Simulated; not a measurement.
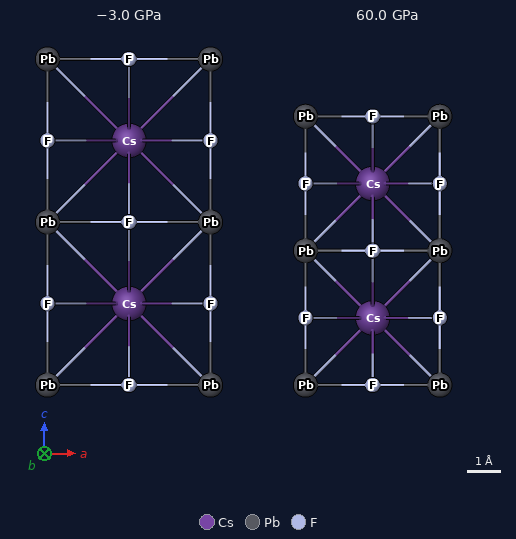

Solid CsPbF3 (set up in Pm-3m), relaxed (cell and atoms) at several target pressures. The picture shows the first and the last member. Style: ball-and-stick. Shown: the cell of the calculation, repeated 1 × 1 × 2 with one cell outlined, along the b axis.

Computed with an electronic-structure code: DFT PBE, scalar-relativistic, plane waves, PAW. Settings: plane-wave cutoff 420 eV; k-point mesh 6 × 6 × 6; occupations gaussian; smearing width 0.02 eV; no spin polarisation; cell and atoms relaxed; force threshold 0.008 eV/Å.

```tsv
pressure (GPa)	volume (Å³/atom)	a (Å)
−3.0	25.960	5.063
0.0	23.608	4.905
3.0	22.119	4.800
8.0	20.418	4.674
15.0	?	?
30.0	16.793	4.379
60.0	14.529	4.173
```

Question: Fill in the missing row.

Answer: Murnaghan's form V = V₀(1 + B′P/B₀)^(−1/B′), with V₀ = 23.608 Å³ from the row at zero pressure, fits the other rows with B₀ = 39.1 GPa and B′ = 4.16 (largest miss 0.071 Å³). At 15.0 GPa it gives 23.608 × (1 + 4.16 × 15.0/39.1)^(−1/4.16) = 18.770 Å³ per atom. The calculation gives 18.848 Å³/atom (a = 4.551 Å). The estimate is 0.078 Å³/atom too low. From the first member to the last: Cs–F 3.580 → 2.950 Å, F–Pb 2.532 → 2.086 Å.

The whole series:

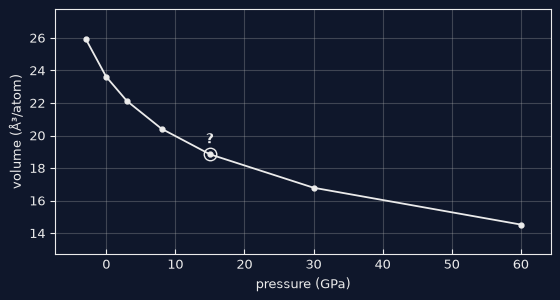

Time and hardware: 7 of the runs behind this (inputs of 5 atoms) took 7.7 to 29 s of wall time each (median 24 s), on one thread of Arm Neoverse V1. Of these: PBE cell relaxation, 10 s. Launch command: `dft run input.yaml --threads 1 --pin off --max-ram 2560MiB --backend cpu --events-out ev --progress --plain --runs-dir out`. The hosts were shared, so the times are rough. The program was a development build.
